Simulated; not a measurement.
**EuN: a changed input and its effect**

System: EuN (Fm-3m, 4 atoms in the cell).
Method of run A: DFT, r2SCAN, PAW, plane waves, scalar-relativistic, spin-polarised.

The structure derives from an entry of the Crystallography Open Database. Text and figures count atoms from 1; the logs count them from 0 in places.

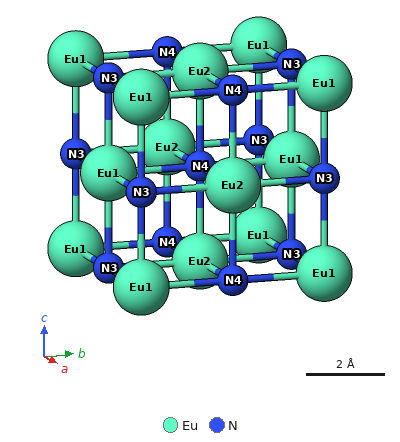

The structure as given in the input (ball-and-stick view of the cell 2 times as large as that of the calculation, set on its symmetry axes, seen slightly off an axis; atoms are numbered from 1 in the order of the input).

## The input, run A
```yaml
crystal:
  lattice:
    - [-2.507, -5.014, -2.507]
    - [-2.507, 0.0, -2.507]
    - [2.507, 0.0, -2.507]
  atoms:
    - { symbol: Eu, position: [0.0, 0.0, 0.0], spin: 7.0 }
    - { symbol: Eu, position: [0.5, 0.0, 0.5], spin: 7.0 }
    - { symbol: "N", position: [0.0, 0.5, 0.5] }
    - { symbol: "N", position: [0.5, 0.5, 0.0] }
  symmetry: { detect: false, time_reversal: true }
magnetization:
  spin_polarized: true
hamiltonian:
  xc: r2scan
  pseudopotentials: { kind: paw }
basis:
  ecutwfc: 500
kpoints:
  mp_grid: { grid: [4, 7, 6] }
scf:
  occupations: { method: fermi_dirac, width: 0.05 }
  lower_state_search: "off"
output:
  forces: true
  stress: true
```

Hardware: 2 threads of an x86-64 CPU, shared host.

## Output, shortened to warnings, some set-up lines, iterations and results (run A)
```
Basis set: ecut = 500 eV, 1611 PW (Γ), exchange–correlation on 180×108×108 points (64 copies of the dense FFT grid, shifted against one another)
Symmetry: 1 space group operations
k-points: 86 of 168 (time reversal used)
Initial density: superposition of atomic densities (chi_scale 0.1, normalization cell)
[...]
SCF iter   1: F=-18310.956535 eV  HF=-18330.431472 eV  |F-HF|=1.95e1  |Δ(HF+E_count)|=         —  Δρ=2.91e-1 (↑1.81e-1 ↓2.91e-1)  dr2=2.93e1  dr2_τ=1.08e0  dr2_m=2.88e1  …
SCF iter   2: F=-18331.935008 eV  HF=-18318.173665 eV  |F-HF|=1.38e1  |Δ(HF+E_count)|=    1.23e1  Δρ=9.22e-2 (↑9.22e-2 ↓7.23e-2)  dr2=3.24e0  dr2_τ=1.54e-1  dr2_m=3.41e0  …
SCF iter   3: F=-18332.876376 eV  HF=-18319.602725 eV  |F-HF|=1.33e1  |Δ(HF+E_count)|=    1.43e0  Δρ=2.13e-2 (↑2.13e-2 ↓2.03e-2)  dr2=1.21e0  dr2_τ=1.16e-2  dr2_m=3.58e-2  …
SCF iter   4: F=-18333.671433 eV  HF=-18326.192083 eV  |F-HF|=7.48e0  |Δ(HF+E_count)|=    6.59e0  Δρ=1.48e-2 (↑1.48e-2 ↓1.28e-2)  dr2=2.20e-1  dr2_τ=1.39e-2  dr2_m=2.95e-2  …
SCF iter   5: F=-18332.689623 eV  HF=-18330.600163 eV  |F-HF|=2.09e0  |Δ(HF+E_count)|=    4.41e0  Δρ=4.38e-2 (↑4.38e-2 ↓1.02e-2)  dr2=1.54e0  dr2_τ=9.20e-3  dr2_m=2.33e-1  …
[... 39 lines ...]
SCF iter  45: F=-18334.463014 eV  HF=-18334.463014 eV  |F-HF|=1.92e-7  |Δ(HF+E_count)|=   1.76e-7  Δρ=1.26e-5 (↑1.26e-5 ↓4.35e-6)  dr2=9.27e-8  dr2_τ=4.23e-10  dr2_m=1.67e-8  …
SCF iter  46: F=-18334.463014 eV  HF=-18334.463014 eV  |F-HF|=1.23e-7  |Δ(HF+E_count)|=   6.05e-8  Δρ=4.98e-6 (↑4.98e-6 ↓3.29e-6)  dr2=1.12e-8  dr2_τ=2.44e-10  dr2_m=7.18e-10 …
SCF iter  47: F=-18334.463014 eV  HF=-18334.463014 eV  |F-HF|=9.02e-8  |Δ(HF+E_count)|=   4.14e-7  Δρ=4.50e-6 (↑4.50e-6 ↓2.48e-6)  dr2=9.20e-9  dr2_τ=1.30e-10  dr2_m=8.49e-10 …
SCF iter  48: F=-18334.463015 eV  HF=-18334.463015 eV  |F-HF|=9.53e-8  |Δ(HF+E_count)|=   3.54e-7  Δρ=4.31e-6 (↑4.31e-6 ↓2.22e-6)  dr2=7.13e-9  dr2_τ=9.39e-11  dr2_m=9.00e-10 …
SCF 1 converged in 48 iterations: F = -18334.463015 eV  dr2 = 7.13e-9
this state was not tested for a lower state beside it, because the mixer in use, unlike msr1, does not test its closes by its own steps (another_mixer; see scf.mixing.algorithm and scf.lower_state_search)
SCF converged after 48 iterations
Magnetization: 12.0000 μB (28.0000 up, 16.0000 down)
Absolute magnetization: 13.8214 μB (∫|ρ↑−ρ↓|, with the PAW one-centre terms)
Spin contamination: 0.5504 ħ² per cell (⟨S²⟩ above its minimum at these occupations)
Per-site moments (μB) at R_I (Å): [(6.22164277357317, 1.0341375000000002), (6.221638007622267, 1.0341375000000002), (-0.4497052488935178, 1.0341375000000002), (-0.4496958227428661, 1.0341375000000002)]
Free energy (F): -18334.463015 eV
Harris-Foulkes:  -18334.463015 eV  (|F-HF|=9.53e-8)
Internal energy: -18334.420638 eV  (E = F + TS)
E sigma→0 (E₀):  -18334.441826 eV
Entropy (-TS):   -0.042377 eV (-10.594 meV/atom)
Fermi energy:    13.476724 eV
--- Per-component energies (eV) ---
  E_band       = 130.333798
  E_kinetic    = 993.486212
  E_local      = -3439.734577  (includes V_loc(G=0)·N_el)
  E_nonlocal   = 971.874861
  E_hartree    = 1322.316550
  E_xc         = -478.247563
  E_vxc        = -644.107415  (∫ρ·V_xc dr)
  E_paw        = -13038.084331  (= ΣΔE_a)
  E_vpaw       = -432.911688  (= ΣTr[D̂ρ^β])
  E_aug_tail   = 0.000036  (compensation charges beyond the density's cutoff)
  E_vtau       = 37.090237  (kinetic-family band-sum trace: ∫τ·v_τ [+ j·A + Jᵃ·Aᵃ] dr)
  E_ewald      = -4666.534183
  E_core_change = 0.502358  (= ΣΔE_core)
  E_smearing   = -0.042377  (= −TS)
  E_closure    = -0.000000  (closes the sum)
  Σ components = -18334.463015   (vs F -18334.463015, Δ=0.00e0)
--- Forces (eV/Å), atoms counted from 1 ---
  atom   1  Eu     0.00000002    -0.00000000    -0.00000001
  atom   2  Eu     0.00000002    -0.00000000    -0.00000000
  atom   3  N     -0.00000001    -0.00000001    -0.00000000
  atom   4  N     -0.00000002    -0.00000002    -0.00000002
  max |Σ_I F_I| component: 3.60e-8 eV/Å
--- Stress (GPa, compression-positive) ---
        2.166475      -0.067620      -0.141822
       -0.067676       1.758385      -0.067676
       -0.141822      -0.067620       2.166473
  P = ⅓ Tr σ = 2.0304 GPa (20.304 kbar)
```

For run B the input was changed thus:
```diff
+  initial_density:
+    shell_occupations:
+      - { site: 0, l: f, spin: up, matrix: [[0.999999, 0.0, 0.0, 0.0, 0.0, 0.0, 0.0], [0.0, 0.999999, 0.0, 0.0, 0.0, 0.0, 0.0], [0.0, 0.0, 0.999999, 0.0, 0.0, 0.0, 0.0], [0.0, 0.0, 0.0, 0.999999, 0.0, 0.0, 0.0], [0.0, 0.0, 0.0, 0.0, 0.999999, 0.0, 0.0], [0.0, 0.0, 0.0, 0.0, 0.0, 0.999999, 0.0], [0.0, 0.0, 0.0, 0.0, 0.0, 0.0, 0.999999]] }
+      - { site: 0, l: f, spin: down, matrix: [[1.0e-06, 0.0, 0.0, 0.0, 0.0, 0.0, 0.0], [0.0, 1.0e-06, 0.0, 0.0, 0.0, 0.0, 0.0], [0.0, 0.0, 1.0e-06, 0.0, 0.0, 0.0, 0.0], [0.0, 0.0, 0.0, 1.0e-06, 0.0, 0.0, 0.0], [0.0, 0.0, 0.0, 0.0, 1.0e-06, 0.0, 0.0], [0.0, 0.0, 0.0, 0.0, 0.0, 1.0e-06, 0.0], [0.0, 0.0, 0.0, 0.0, 0.0, 0.0, 1.0e-06]] }
+      - { site: 1, l: f, spin: up, matrix: [[0.999999, 0.0, 0.0, 0.0, 0.0, 0.0, 0.0], [0.0, 0.999999, 0.0, 0.0, 0.0, 0.0, 0.0], [0.0, 0.0, 0.999999, 0.0, 0.0, 0.0, 0.0], [0.0, 0.0, 0.0, 0.999999, 0.0, 0.0, 0.0], [0.0, 0.0, 0.0, 0.0, 0.999999, 0.0, 0.0], [0.0, 0.0, 0.0, 0.0, 0.0, 0.999999, 0.0], [0.0, 0.0, 0.0, 0.0, 0.0, 0.0, 0.999999]] }
+      - { site: 1, l: f, spin: down, matrix: [[1.0e-06, 0.0, 0.0, 0.0, 0.0, 0.0, 0.0], [0.0, 1.0e-06, 0.0, 0.0, 0.0, 0.0, 0.0], [0.0, 0.0, 1.0e-06, 0.0, 0.0, 0.0, 0.0], [0.0, 0.0, 0.0, 0.999999, 0.0, 0.0, 0.0], [0.0, 0.0, 0.0, 0.0, 1.0e-06, 0.0, 0.0], [0.0, 0.0, 0.0, 0.0, 0.0, 1.0e-06, 0.0], [0.0, 0.0, 0.0, 0.0, 0.0, 0.0, 1.0e-06]] }
+  max_iter: 200
```

Predict how the results change.

With the same functional and potentials, run B lies 2.5 meV per atom lower (other lines of the input change too). The SCF takes 71 iterations against 48.

## Output, shortened to warnings, some set-up lines, iterations and results (run B)
```
Basis set: ecut = 500 eV, 1611 PW (Γ), exchange–correlation on 180×108×108 points (64 copies of the dense FFT grid, shifted against one another)
Symmetry: 1 space group operations
k-points: 86 of 168 (time reversal used)
Initial density: superposition of atomic densities (chi_scale 0.1, normalization cell)
[...]
SCF iter   1: F=-18310.887537 eV  HF=-18330.508127 eV  |F-HF|=1.96e1  |Δ(HF+E_count)|=         —  Δρ=2.91e-1 (↑1.86e-1 ↓2.91e-1)  dr2=2.99e1  dr2_τ=1.09e0  dr2_m=2.92e1  …
SCF iter   2: F=-18328.472642 eV  HF=-18329.163682 eV  |F-HF|=6.91e-1  |Δ(HF+E_count)|=    1.34e0  Δρ=2.10e-1 (↑2.10e-1 ↓2.00e-1)  dr2=7.49e0  dr2_τ=2.22e-1  dr2_m=2.29e1  …
SCF iter   3: F=-18316.015909 eV  HF=-18324.946956 eV  |F-HF|=8.93e0  |Δ(HF+E_count)|=    4.22e0  Δρ=1.68e-1 (↑1.68e-1 ↓3.68e-2)  dr2=1.80e1  dr2_τ=6.78e-2  dr2_m=4.78e0  …
SCF iter   4: F=-18330.649428 eV  HF=-18329.876888 eV  |F-HF|=7.73e-1  |Δ(HF+E_count)|=    4.93e0  Δρ=8.43e-2 (↑8.43e-2 ↓2.91e-2)  dr2=3.77e0  dr2_τ=5.16e-2  dr2_m=1.41e0  …
SCF iter   5: F=-18288.390212 eV  HF=-18334.861648 eV  |F-HF|=4.65e1  |Δ(HF+E_count)|=    4.98e0  Δρ=2.44e-1 (↑2.44e-1 ↓3.15e-2)  dr2=4.57e1  dr2_τ=6.61e-2  dr2_m=7.86e0  …
[... 62 lines ...]
SCF iter  68: F=-18334.474185 eV  HF=-18334.474185 eV  |F-HF|=1.48e-7  |Δ(HF+E_count)|=   1.21e-7  Δρ=1.66e-5 (↑1.66e-5 ↓3.14e-6)  dr2=1.96e-7  dr2_τ=1.11e-9  dr2_m=3.91e-8  …
SCF iter  69: F=-18334.474186 eV  HF=-18334.474186 eV  |F-HF|=3.08e-8  |Δ(HF+E_count)|=   1.04e-6  Δρ=6.52e-6 (↑6.52e-6 ↓3.59e-6)  dr2=3.92e-8  dr2_τ=4.33e-10  dr2_m=6.89e-9  …
SCF iter  70: F=-18334.474187 eV  HF=-18334.474187 eV  |F-HF|=2.61e-8  |Δ(HF+E_count)|=   4.06e-7  Δρ=6.04e-6 (↑6.04e-6 ↓1.41e-6)  dr2=2.59e-8  dr2_τ=1.03e-10  dr2_m=5.96e-9  …
SCF iter  71: F=-18334.474187 eV  HF=-18334.474187 eV  |F-HF|=2.61e-8  |Δ(HF+E_count)|=  3.64e-12  Δρ=6.04e-6 (↑6.04e-6 ↓1.41e-6)  dr2=2.59e-8  dr2_τ=1.03e-10  dr2_m=5.96e-9  …
SCF 1 converged in 71 iterations: F = -18334.474187 eV  dr2 = 2.59e-8
SCF converged after 71 iterations
Stability not told: the SCF's own minimisation came to no verdict on its close; the lowest value that the minimisation read is 9.3e-3 (residual 1.2e-3): no lower mode is shown, and none is ruled out
Magnetization: 12.0000 μB (28.0000 up, 16.0000 down)
Absolute magnetization: 13.7324 μB (∫|ρ↑−ρ↓|, with the PAW one-centre terms)
Spin contamination: 0.5106 ħ² per cell (⟨S²⟩ above its minimum at these occupations)
Per-site moments (μB) at R_I (Å): [(6.205158542851772, 1.0341375000000002), (6.19719104825776, 1.0341375000000002), (-0.43718742720829934, 1.0341375000000002), (-0.41885473045020477, 1.0341375000000002)]
Free energy (F): -18334.474187 eV
Harris-Foulkes:  -18334.474187 eV  (|F-HF|=2.61e-8)
Internal energy: -18334.429855 eV  (E = F + TS)
E sigma→0 (E₀):  -18334.452021 eV
Entropy (-TS):   -0.044332 eV (-11.083 meV/atom)
Fermi energy:    13.506452 eV
--- Per-component energies (eV) ---
  E_band       = 128.036416
  E_kinetic    = 994.230429
  E_local      = -3435.990745  (includes V_loc(G=0)·N_el)
  E_nonlocal   = 969.237889
  E_hartree    = 1319.590311
  E_xc         = -478.763439
  E_vxc        = -644.814803  (∫ρ·V_xc dr)
  E_paw        = -13036.702511  (= ΣΔE_a)
  E_vpaw       = -430.922778  (= ΣTr[D̂ρ^β])
  E_aug_tail   = 0.000036  (compensation charges beyond the density's cutoff)
  E_vtau       = 37.116857  (kinetic-family band-sum trace: ∫τ·v_τ [+ j·A + Jᵃ·Aᵃ] dr)
  E_ewald      = -4666.534183
  E_core_change = 0.502358  (= ΣΔE_core)
  E_smearing   = -0.044332  (= −TS)
  E_closure    = -0.000000  (closes the sum)
  Σ components = -18334.474187   (vs F -18334.474187, Δ=0.00e0)
--- Forces (eV/Å), atoms counted from 1 ---
  atom   1  Eu    -0.00000047     0.00000183    -0.00000033
  atom   2  Eu    -0.00000067    -0.00000261     0.00000097
  atom   3  N      0.00000019    -0.00001750    -0.00000012
  atom   4  N     -0.00000034     0.00001693     0.00000032
  max |Σ_I F_I| component: 1.35e-6 eV/Å
--- Stress (GPa, compression-positive) ---
        2.035766      -0.005746      -0.369301
       -0.005744       1.761675      -0.005809
       -0.369299      -0.005832       2.036031
  P = ⅓ Tr σ = 1.9445 GPa (19.445 kbar)
```

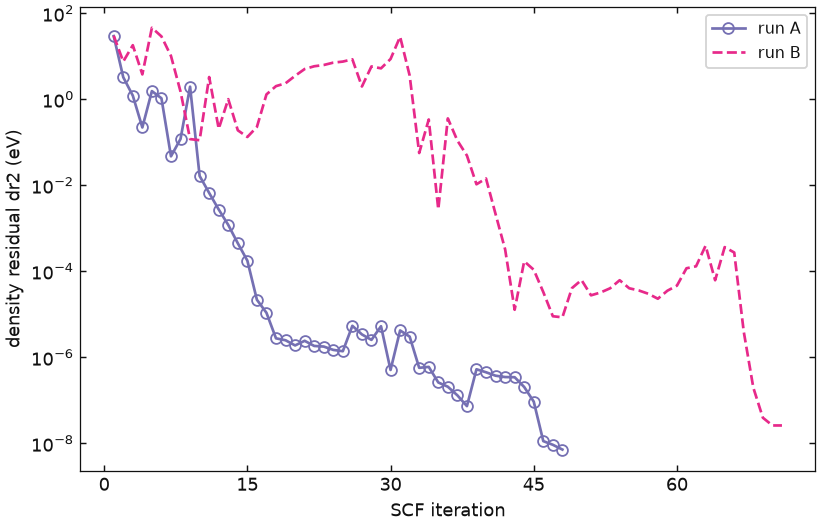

Convergence of the two runs: density residual dr2 against the SCF iteration. Run A takes 48 iterations in all, and run B takes 71.

## The two runs side by side

| quantity | run A | run B |
| --- | --- | --- |
| outcome | converged | converged |
| free energy per atom (eV) | −4583.6158 | −4583.6185 |
| energy per atom, smearing taken to zero (eV) | −4583.6105 | −4583.6130 |
| net moment of the cell (μB) | 12.00 | 12.00 |
| absolute moment of the cell (μB) | 13.82 | 13.73 |
| pressure (GPa) | 2.03 | 1.94 |
| largest force (eV/Å) | 0.000 | 0.000 |
| SCF iterations | 48 | 71 |
| irreducible k-points | 86 | 86 |
| plane waves at Γ | 1611 | 1611 |
| wall time (shared host) | 3.1 min | 10 min |

For run A: Warnings: no lower state was ruled out. For run B: Warnings: the hold on the spins was released.
